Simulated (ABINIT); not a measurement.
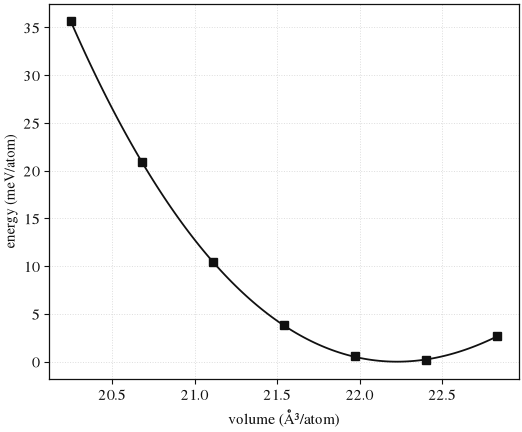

The figure shows the energy against volume for CaPd, space group Pm-3m (No. 221).

Structure:
```
CELL_PARAMETERS angstrom
3.50569 0.00000 0.00000
0.00000 3.50569 0.00000
0.00000 0.00000 3.50569
ATOMIC_POSITIONS crystal
Pd 0.50000 0.50000 0.50000
Ca 0.00000 0.00000 0.00000
```

Calculation (ABINIT 10.8.3): plane-wave DFT, no spin polarisation; energies at scaled volumes of the given cell, shape and fractions fixed, counted from the fit's minimum, third-order Birch-Murnaghan fit. Level: PBE.

k mesh 8×8×8; occupations Fermi–Dirac; smearing width 0.05 eV; potentials JTH PAW PBE v2.0; wave cutoff 598.7 eV; program settings ecut fine grid 1197.3 eV.

This calculation gives: equilibrium volume 22.23 Å³/atom and bulk modulus 54.1 GPa.

Now Pd is replaced by Hg on all its sites, which gives CaHg in the same structure. The second calculation uses wave cutoff 517.0163 eV and k mesh 7×7×7. Predict the effect.

The equilibrium volume rises from 22.23 to 27.41 Å³/atom (+23 %) and the bulk modulus falls from 54.1 to 36.0 GPa (−33 %).

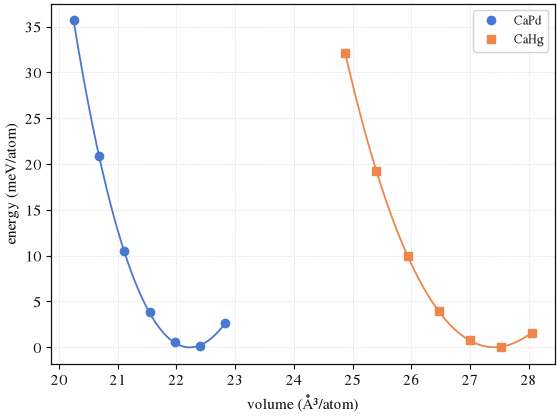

The two results together.

For CaPd, limits of the calculation: pressures at fixed basis lie under the slope of the energies.

For CaHg, limits of the calculation: pressures at fixed basis lie under the slope of the energies; spin-orbit coupling left out, heavy elements.

V0 and the bulk modulus come from third-order Birch–Murnaghan fits.

Cost: of two timed runs behind this (PBE equation of state; inputs of 2 atoms), the shorter needed 1.7 min of wall time and the longer 6.6 min, on one thread of Arm Neoverse V1. Launch command: `abinit run.abi > log 2>&1`. The hosts were shared with other jobs, which can slow a run.
